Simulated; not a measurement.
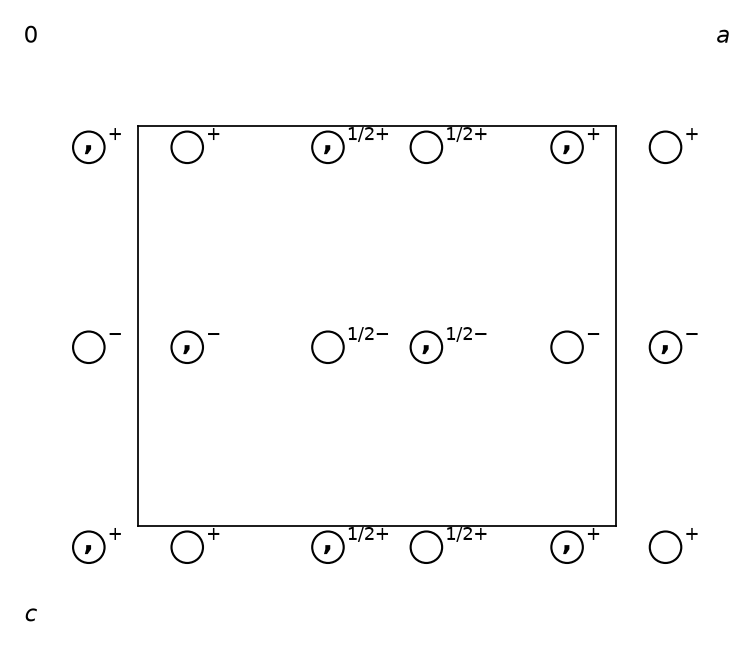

General positions of a space group, projected down b, computed from the operations of a computed or model structure of composition HBr.

A circle is a general position, a comma marks the mirror image, + and − with a fraction give the height (along the projection axis: ½+ is ½ plus the coordinate, − is its negative), and a split circle stands for two positions above each other.

### Identify the space group.

Cmc2_1 (No. 36); C-centred orthorhombic, point group mm2, 8 general positions a cell.

### Write the general positions (in any order).

For each centring vector (0, 0, 0), (1/2, 1/2, 0):
x, y, z
−x, −y, z+1/2
−x, y, z
x, −y, z+1/2

The PBE-D4 relaxation behind this (4 atoms in its input) needed 1.8 s of wall time on 2 threads of AMD EPYC 9R45 (Zen 5). The host was shared, and the program was a development build.
